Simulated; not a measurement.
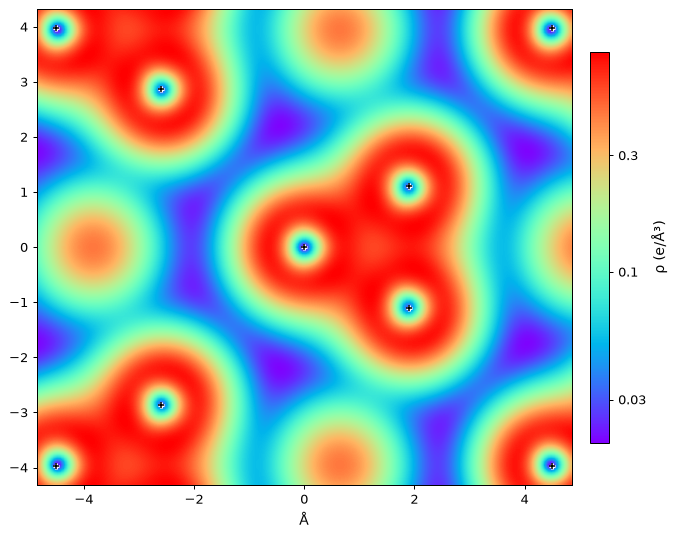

The valence pseudo-density on a plane through atoms (crosses mark nuclei in the plane).

All numbers below come from DFT PBEsol, scalar-relativistic, plane waves, PAW.

Candidates:
A. BiAu2, a = 8.10 Å, b = 8.10 Å, c = 8.10 Å, α = 90.00°, β = 90.00°, γ = 90.00°. Space group Fd-3m; changed on purpose from its base cell (volume × 1.06); computed pressure about −6 GPa in this cell.
B. Ga2AsP, a = 3.93 Å, b = 3.93 Å, c = 19.75 Å, α = 90.00°, β = 90.00°, γ = 120.00°. Space group P3m1; a cell that goes back to a database of computed crystals (as listed there, or changed since), not necessarily the ambient phase; not relaxed (largest force 1.2 eV/Å).
C. P, a = 9.01 Å, b = 7.95 Å, c = 5.34 Å, α = 90.00°, β = 90.58°, γ = 90.00°. Space group C2/m; a cell that goes back to a database of computed crystals (as listed there, or changed since), not necessarily the ambient phase.

Which candidate gave the map?

Candidate C: P on the (001) plane of the conventional cell, which holds P. P–P (2.21 Å): ρ at the midpoint is about 0.72 e/Å³.

Wall times: PBEsol single point (2 runs, 6 to 12 atoms), 12 to 39 s each; PBEsol cell relaxation (8 atoms), 70 s. They ran on 2 threads of Arm Neoverse V1 or Arm Neoverse V2. Each time covers all that its run computed. The hosts were shared, so the times are rough. The program was a development build.
